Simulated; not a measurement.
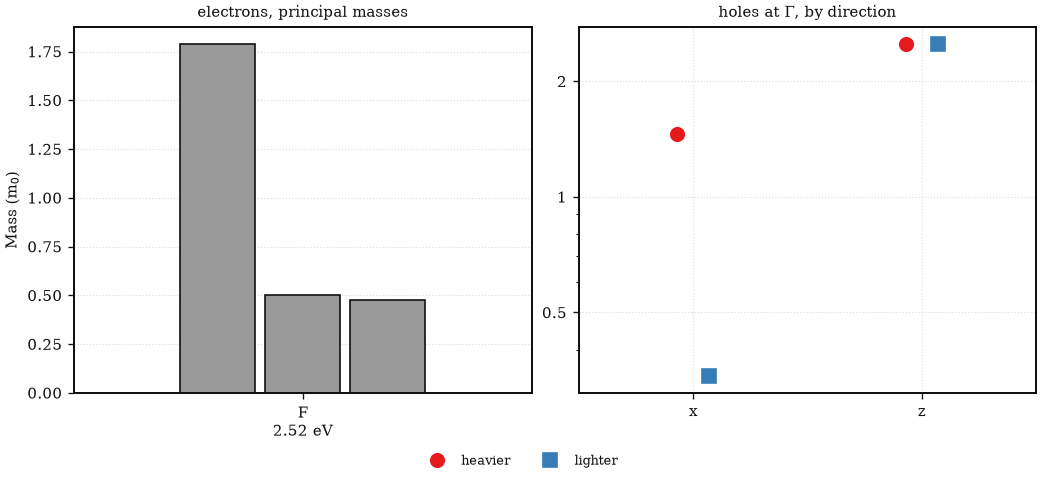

Effective masses at the band extrema of RbLaS2, space group R-3m, 4 atoms in the primitive cell, in a cell relaxed beforehand (a = 4.267 Å, c = 22.625 Å (hexagonal axes)), in units of the free-electron mass, from finite differences of the levels. Left, the three principal masses of each conduction valley, with its energy above the valence top; right, the masses of the bands that meet at the valence top.

PBEsol, all-electron LAPW, no spin polarisation, no spin-orbit coupling, 6×6×6 k mesh, fixed occupations.

Q: What are the masses of the lowest valley?

A: It lies at F, 2.52 eV above the valence top, with principal masses 1.79, 0.504 and 0.478. Its 3 equivalent valleys give a density-of-states mass N^(2/3) (m1 m2 m3)^(1/3) = 1.57.

Q: How do the hole masses depend on direction?

A: Along x (in the plane) 1.45 and 0.341; along z (along c) 2.51 and 2.51.

Not shown: a further valence band at Γ, 0.194 eV under the top and another valence maximum off the named points, 0.066 eV under the top.

Semilocal functionals put the empty 4f levels of La too low. LDA, GGA and most meta-GGA functionals understate gaps. Without spin-orbit coupling the bands that meet at the top aren't the heavy and light holes of experiment. An understated gap makes light masses too light.

Timing: the run behind this (4 atoms in its input) took 27 s of wall time on one thread of Intel Xeon 6975P-C (Granite Rapids), with a peak memory of 0.47 GiB. Command: `dft run input.yaml --threads 1 --pin off --max-ram 3072MiB --backend cpu --events-out ev --progress --plain --runs-dir out`. The host was shared, and the program was a development build.
